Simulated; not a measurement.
# Si3Mo5: what the electrons do

Space group P6_3/mcm. The cell comes from a database of computed structures, not from a measurement.

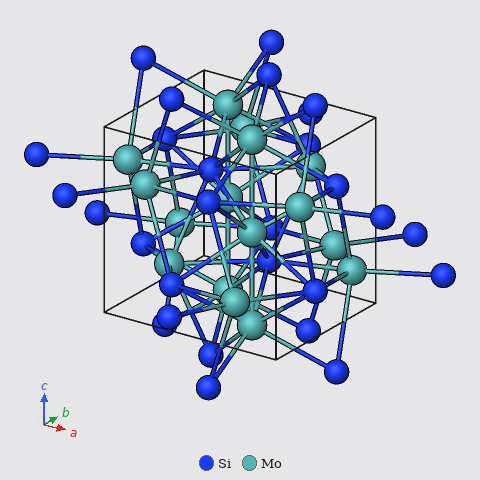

The conventional cell.

```
Si Mo
1.0
     7.31997    0.00000    0.00000
    -3.65999    6.33928    0.00000
     0.00000    0.00000    5.06771
Si Mo
6 10
Direct
  0.39286 0.39286 0.75000
  0.60714 0.00000 0.75000
  0.00000 0.60714 0.75000
  0.60714 0.60714 0.25000
  0.39286 0.00000 0.25000
  0.00000 0.39286 0.25000
  0.66667 0.33333 0.00000
  0.33333 0.66667 0.00000
  0.33333 0.66667 0.50000
  0.66667 0.33333 0.50000
  0.76020 0.76020 0.75000
  0.23980 0.00000 0.75000
  0.00000 0.23980 0.75000
  0.23980 0.23980 0.25000
  0.76020 0.00000 0.25000
  0.00000 0.76020 0.25000
```

Level of theory: DFT PBE, scalar-relativistic, plane waves, PAW.

Core electrons are frozen (PAW), so the maps are meaningful between the atoms, not at the nuclei.

## 1. Bonding charge

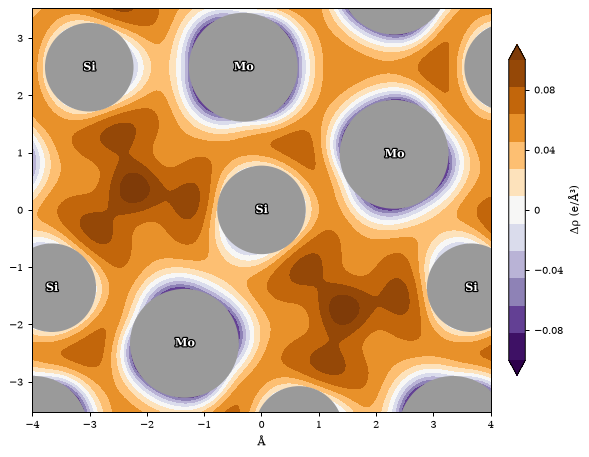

Density of the crystal less the sum of free-atom densities: a map on the (001) plane of the conventional cell, with grey discs over the atomic cores. Cores are masked to 0.8 Å (Si) and 1.0 Å (Mo).

**What does the deformation density say about the bonding?**

Mo–Si (2.51 Å): Δρ is +0.05 e/Å³ at the midpoint. Mo–Mo (2.53 Å): Δρ is +0.11 e/Å³ at the midpoint, where it peaks: a build-up of bond charge (this contact isn't in the plane drawn). Over the whole cell, outside the masked cores, the largest gain, 0.11 e/Å³, lies 1.3 Å from a molybdenum nucleus, and the largest loss lies at the edge of the masked core of Mo. The rearranged charge, half the integral of |Δρ|, is about 0.32 e an atom. Bader charges: Si −0.52 and Mo +0.27 to +0.34 e. Among metals such charges hang on how the charge between the atoms is shared out.

## 2. States by energy

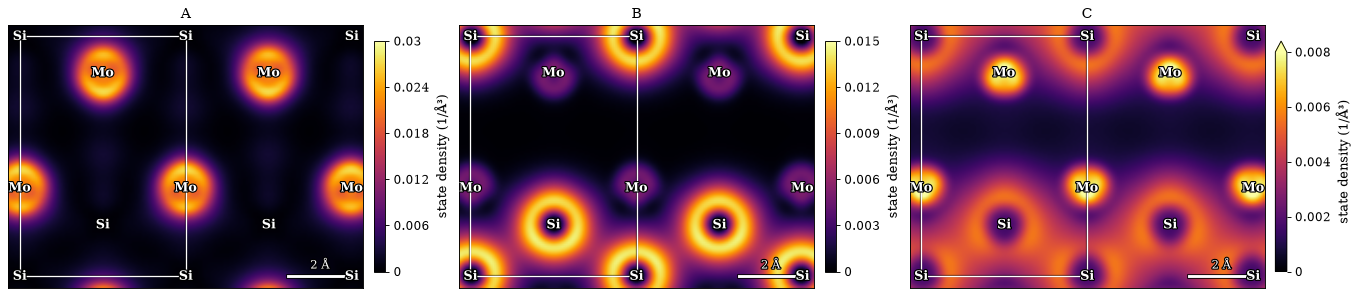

Si3Mo5: densities of the states in three energy windows, on the (11̄0) plane of the conventional cell.

**The windows, about the Fermi level, are −11.2 to −7.4 eV, −6.3 to −4.2 eV and −0.25 to +0.25 eV. Which panel shows which?**

Panel A: −0.25 to +0.25 eV, the states at the Fermi level, mainly Mo 4d (95 %).
Panel B: −11.2 to −7.4 eV, a separate group of bands, mainly Si 3s (50 %), Mo 4d (25 %) and Mo 5s (15 %).
Panel C: −6.3 to −4.2 eV, the lower third of the occupied valence band, mainly Mo 4d (50 %), Si 3p (40 %) and Mo 5s (10 %).
The characters are Löwdin shares on a minimal set of atomic orbitals. At the bottom of an sp band the diffuse p orbitals of such a set take a share of s-like charge between the atoms, so the p share there is overstated.

## 3. Moving an atom

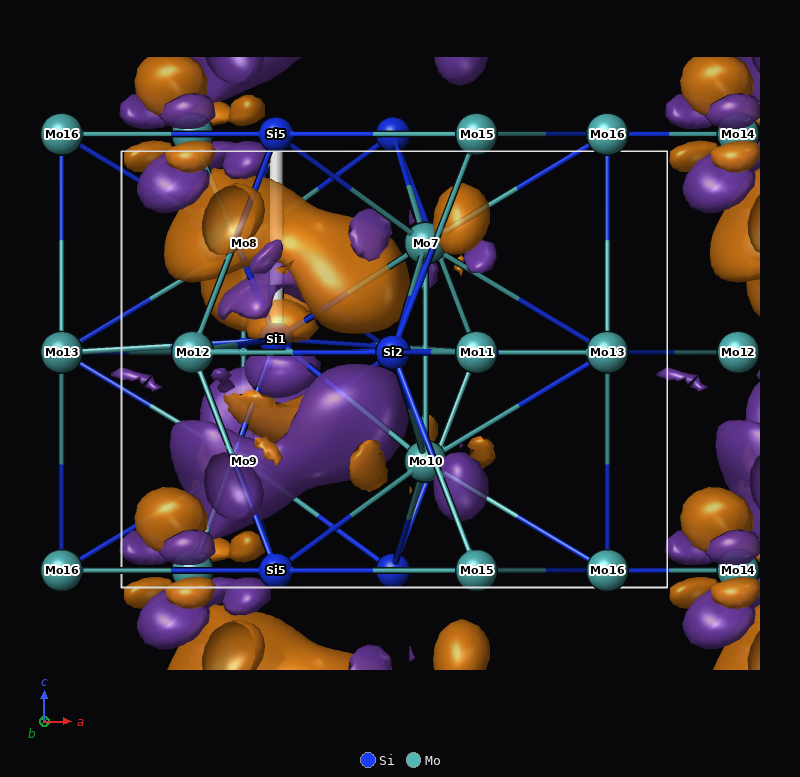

Si1 was moved by 0.15 Å along [0 0 1] in the axes of the cell drawn (arrow, not to scale). Change of the density less the rigid motion of the neutral atom's own density: orange surfaces at +0.005 and purple ones at −0.005 e/Å³, in the cell of the calculation (origin moved) seen along the b axis.

**Describe the electronic response.**

About 0.14 e is rearranged in the cell. Outside the cores the largest gain lies at the edge of the masked core of Mo, and the largest loss, 0.019 e/Å³, lies 1.1 Å from a molybdenum nucleus and 1.6 Å from a silicon one.

**What restoring force does the calculation give for this move?**

The force on it changes by 0.91 eV/Å along the move, against it: a stiffness of about 6.1 eV/Å² for this sublattice shift.

## 4. Change of volume

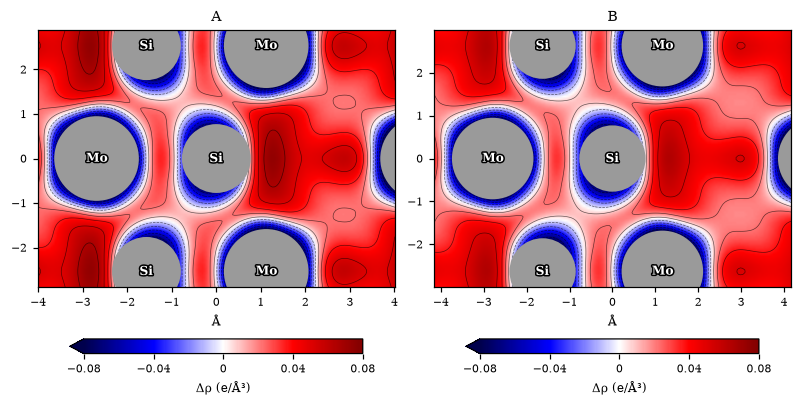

Si3Mo5: deformation density on the (010) plane of the conventional cell at two volumes, with the same fractional coordinates and one colour scale. Grey discs cover the cores.

**Which panel is the larger cell, by how much, and what changes?**

B is the larger cell: B has 112 % of the volume of A. The pressure is −2 GPa in A and −22 GPa in B. The rearranged charge is 0.32 e an atom in A and 0.32 e in B.

## 5. Putting it together

The two pressures give a mean stiffness −ΔP/Δln V of about 178 GPa over this range, with the atoms held at their fractional positions.

Run times: 98 s (base cell), 51 s (state densities), 120 s (moved atom) and 61 s (scaled cell), on 4 threads of AMD EPYC 7R43 64-Core Processor (Zen 3) (shared host).
